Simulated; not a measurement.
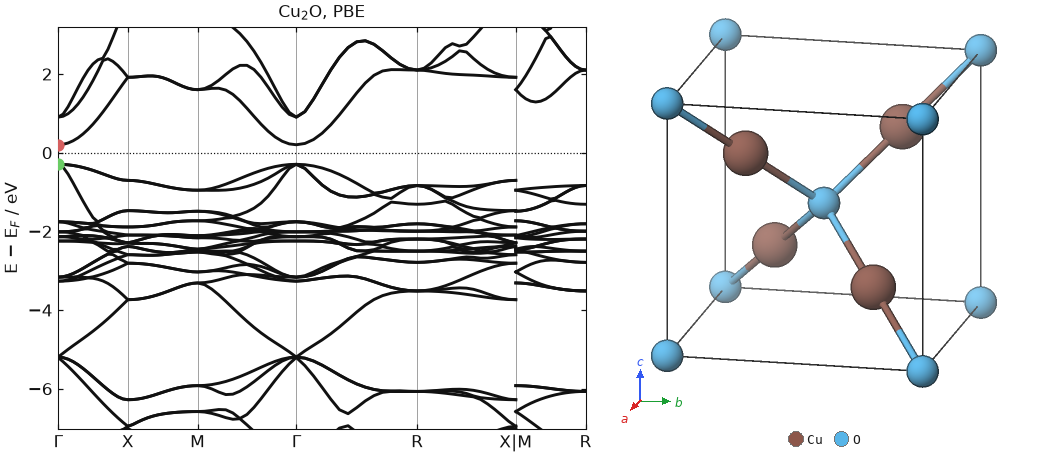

Describe the figure.

Band structure of Cu2O, space group Pn-3m, 6 atoms in the cell (cubic a = 4.260 Å), beside the structure. Method: PBE, PseudoDojo standard (PBE files), no spin polarisation, no spin-orbit coupling, 6×6×6 k mesh, 1252 eV cutoff. Energies are counted from the Fermi level.

The material is gapped. The gap along this path is 0.50 eV and direct: both edges lie at Γ. Three bands meet at the valence-band top at Γ: it is triply degenerate (spin aside). The top valence band spans 0.7 eV and the lowest conduction band 1.9 eV. The direct gaps are 0.50 eV at Γ, 2.94 eV at R and 2.62 eV at X.

LDA, GGA and most meta-GGA functionals understate gaps. The cell is at 3 GPa in this functional.

Timing: the PBE band structure behind this (6 atoms in its input) needed 51 s of wall time on 2 threads of Intel Xeon Platinum 8488C (Sapphire Rapids), with a peak memory of 1.3 GiB. The host was shared, and the program was a development build.
